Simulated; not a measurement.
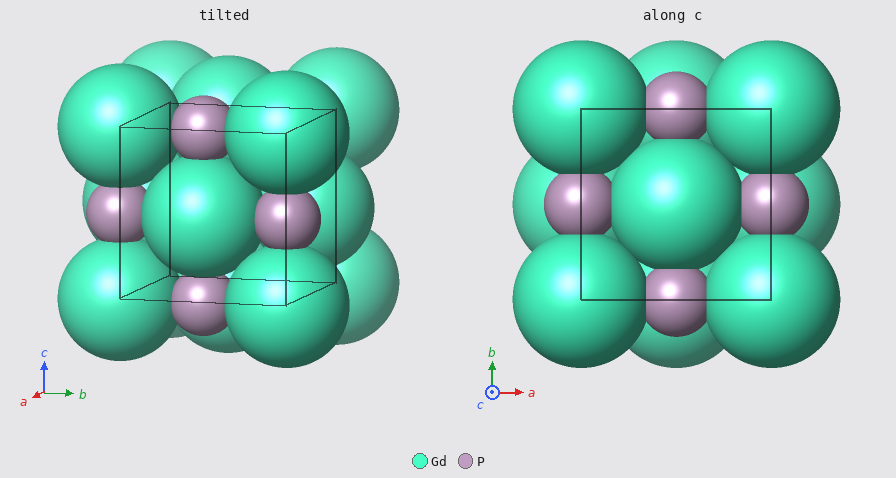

Crystal structure, space-filling style, seen slightly off an axis and along the c axis. The outline marks the conventional unit cell.

The box has a = 5.44 Å, b = 5.44 Å, c = 5.44 Å, α = 90.00°, β = 90.00°, γ = 90.00°.

The composition is GdP.

To which lattice type does it belong?

Face-centred cubic.

What is the Hermann-Mauguin symbol of the space group?

Fm-3m (No. 225), with Gd on 4a and P on 4b.

What structure family is shown?

Rock salt (NaCl type).

Its origin is a structure listed in the Materials Project. The cell was then strained or its atoms displaced on purpose. It went into a calculation with the program.

At this level of theory the cell isn't at rest (compressed, at 17 GPa), so its distances can differ from those at equilibrium, the more so the softer the solid.

Timing: the run behind this (2 atoms in its input) needed 24 s (wall time) on one thread of Arm Neoverse V2, with a peak memory of 0.41 GiB. The host was shared with other jobs. The program was a development build.
